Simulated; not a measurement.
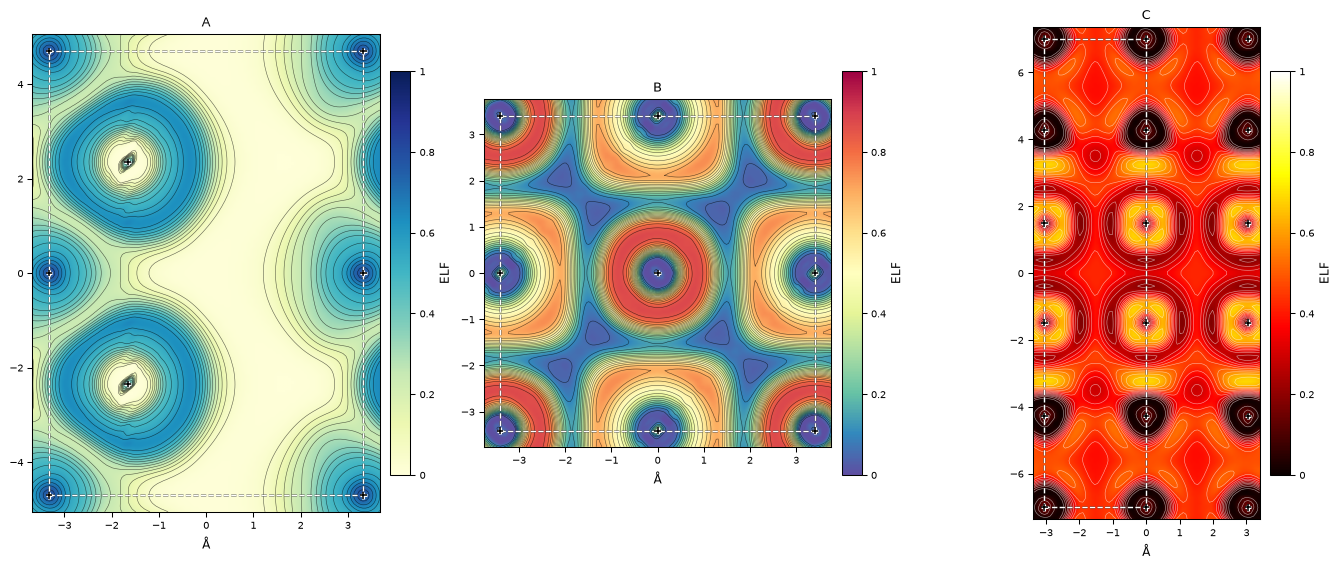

The ELF of 3 systems, each on a plane through atoms (crosses mark nuclei in the plane).

Computed with DFT PBE, scalar-relativistic, plane waves, PAW.

System 1: HgTe, the (110) plane of the conventional cell. Space group F-43m.

```xyz
8
Lattice="6.6528 0.0000 0.0000 0.0000 0.0000 -6.6528 0.0000 6.6528 0.0000" Properties=species:S:1:pos:R:3 pbc="T T T"
Hg    3.3264    0.0000   -3.3264
Hg    0.0000    3.3264   -3.3264
Hg    0.0000    0.0000    0.0000
Hg    3.3264    3.3264    0.0000
Te    1.6632    1.6632   -4.9896
Te    4.9896    4.9896   -4.9896
Te    4.9896    1.6632   -1.6632
Te    1.6632    4.9896   -1.6632
```

System 2: BaTe, the (001) plane of the conventional cell. Space group Fm-3m; computed pressure about 4 GPa in this cell.

```yaml
crystal:
  lattice:
    - [6.82000, 0.00000, 0.00000]
    - [0.00000, 6.82000, 0.00000]
    - [0.00000, 0.00000, 6.82000]
  atoms:
    - { symbol: Ba, position: [0.00000, 0.00000, 0.00000] }
    - { symbol: Ba, position: [0.50000, 0.50000, 0.00000] }
    - { symbol: Ba, position: [0.50000, 0.00000, 0.50000] }
    - { symbol: Ba, position: [0.00000, 0.50000, 0.50000] }
    - { symbol: Te, position: [0.50000, 0.00000, 0.00000] }
    - { symbol: Te, position: [0.00000, 0.50000, 0.00000] }
    - { symbol: Te, position: [0.00000, 0.00000, 0.50000] }
    - { symbol: Te, position: [0.50000, 0.50000, 0.50000] }
```

System 3: Al$_{3}$Ru$_{2}$, the (100) plane of the conventional cell. Space group I4/mmm; a structure from a database of computed crystals, not necessarily the ambient phase; changed on purpose from its base cell (volume × 0.94, shape and atoms relaxed); computed pressure about 13 GPa in this cell; computed without spin polarisation.

**Which map belongs to which system?**

Panel A is system 1, HgTe: the plane holds Hg and Te. Hg–Te (2.88 Å): the ELF is about 0.40 at the midpoint and 0.25 at its lowest between the atoms. Panel B is system 2, BaTe: the plane holds Ba and Te. Ba–Te (3.41 Å): the ELF peaks at about 0.70 in the valence shell of Te, 1.3 Å from its nucleus, and drops to about 0.15 between the two atoms; no localised pair shows between them. Panel C is system 3, Al$_{3}$Ru$_{2}$: the plane holds Al and Ru.

Wall-clock times: PBE single point (2 runs, 2 atoms), 4.4 to 41 s each; PBE fixed-volume relaxation (5 atoms), 2.2 min. They ran on one thread of Intel Xeon 6975P-C (Granite Rapids), where recorded. Launch command: `dft run input.yaml --threads 1 --pin off --max-ram 2560MiB --backend cpu --events-out ev --progress --plain --runs-dir out`. The times give a sense of scale, and aren't a controlled comparison. Some hosts were shared, and the program was a development build.
